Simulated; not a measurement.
The structure in question:

```
Cu O
1.0
     4.22235    0.00000    0.00000
     0.00000    4.22235    0.00000
     0.00000    0.00000    4.34902
Cu O
4 2
Direct
  0.25000 0.25000 0.25000
  0.25000 0.75000 0.75000
  0.75000 0.75000 0.25000
  0.75000 0.25000 0.75000
  0.00000 0.00000 0.00000
  0.50000 0.50000 0.50000
```

Q: What crystal do these data define?

A: It has the composition Cu$_{2}$O. The atoms follow space group P4_2/nnm (No. 134); the Bravais lattice is primitive tetragonal. Content of the cell: 4 Cu, 2 O (Z = 2). Each Cu atom is coordinated by two O in a linear arrangement at 1.85 Å. O is linked to four Cu in a tetrahedral arrangement at 1.85 Å. The bonds build a three-dimensional framework.

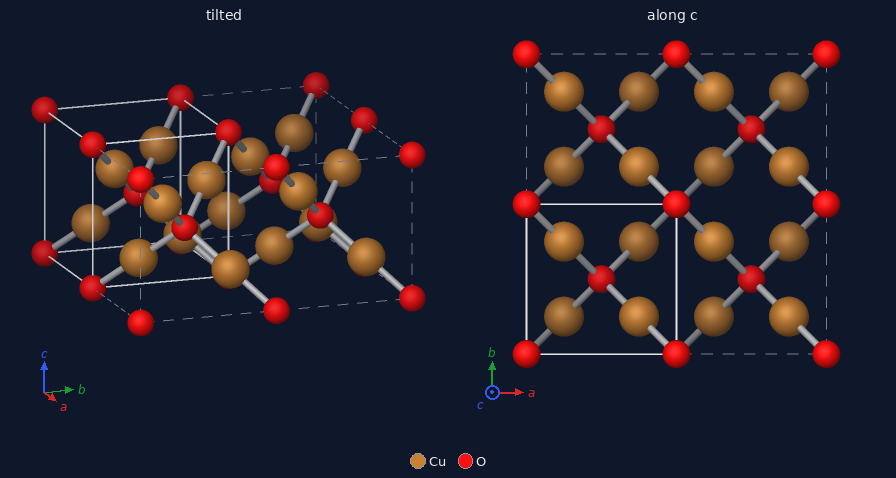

The image is a ball-and-stick drawing of a crystal, viewed slightly off an axis and along the c axis. 2×2×1 cells are drawn; the solid outline is the conventional unit cell. Colours: copper orange, oxygen red.

Provenance: a structure as deposited in the Crystallography Open Database. Earlier steps of the study may have refined or changed the cell and positions. It was run through an electronic-structure code as a DFT input.

Cost: the run behind this (6 atoms in its input, 2 SCF iterations) needed 26 s of wall time on one thread of Arm Neoverse V2, with a peak memory of 0.46 GiB. Launch command: `dft run input.yaml --threads 1 --pin off --max-ram 2560MiB --backend cpu --events-out ev --progress --plain --runs-dir out`. The host was shared, and the program was a development build.
